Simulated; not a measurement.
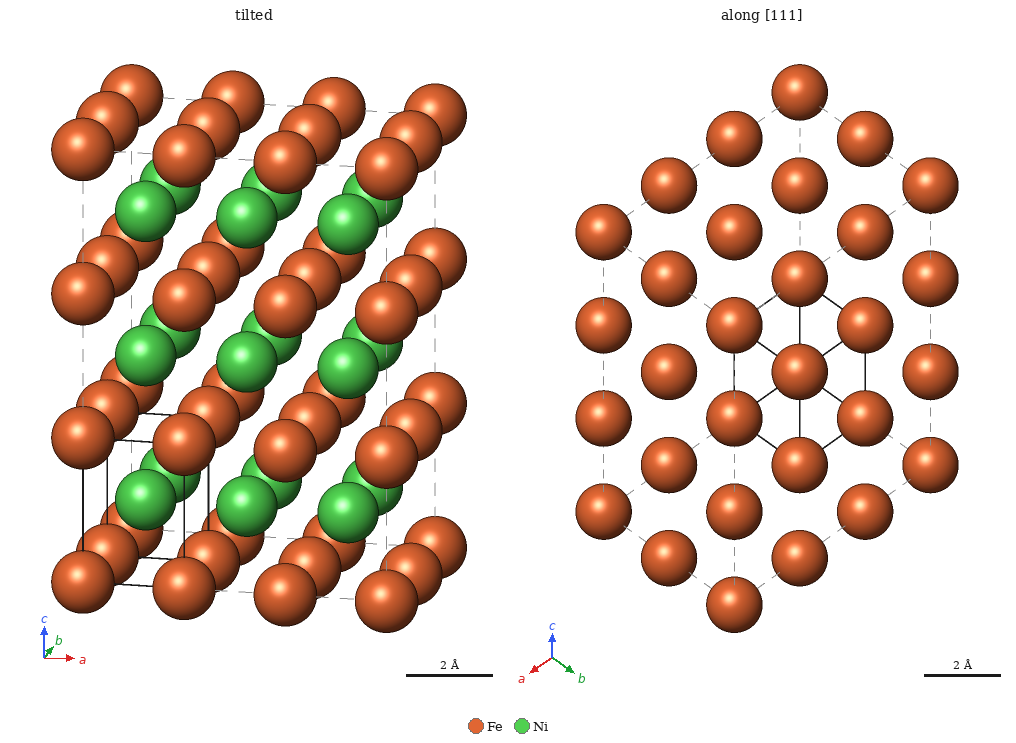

Structure drawing (spheres-only), viewed slightly off an axis and along [111]. A block of 3×2×3 cells is shown, with one conventional unit cell in solid outline. Cell: a = 2.443 Å, b = 2.443 Å, c = 3.509 Å, α = 90.00°, β = 90.00°, γ = 90.00°.

The solid is FeNi. Space group P4/mmm (No. 123), lattice primitive tetragonal. The prototype is CuAu (L1₀) type. The cell has 2 atoms, namely 1 Fe, 1 Ni. Around each Fe lie eight Ni and four Fe in a cuboctahedral arrangement (about 2.5 Å to Ni, 2.4 Å to Fe). Each Ni has eight Fe and four Ni in a cuboctahedral arrangement (about 2.5 Å to Fe, 2.4 Å to Ni).

The cell started as a structure as deposited in the Crystallography Open Database. The cell was then strained or its atoms displaced on purpose. It was set up as input for a calculation with the program.

Timing: the PBEsol elastic-constant run behind this (2 atoms in its input) was stopped at its time limit after 6.6 min of wall time on one thread of Arm Neoverse V2, with a peak memory of 0.94 GiB. The host was shared, and the program was a development build.
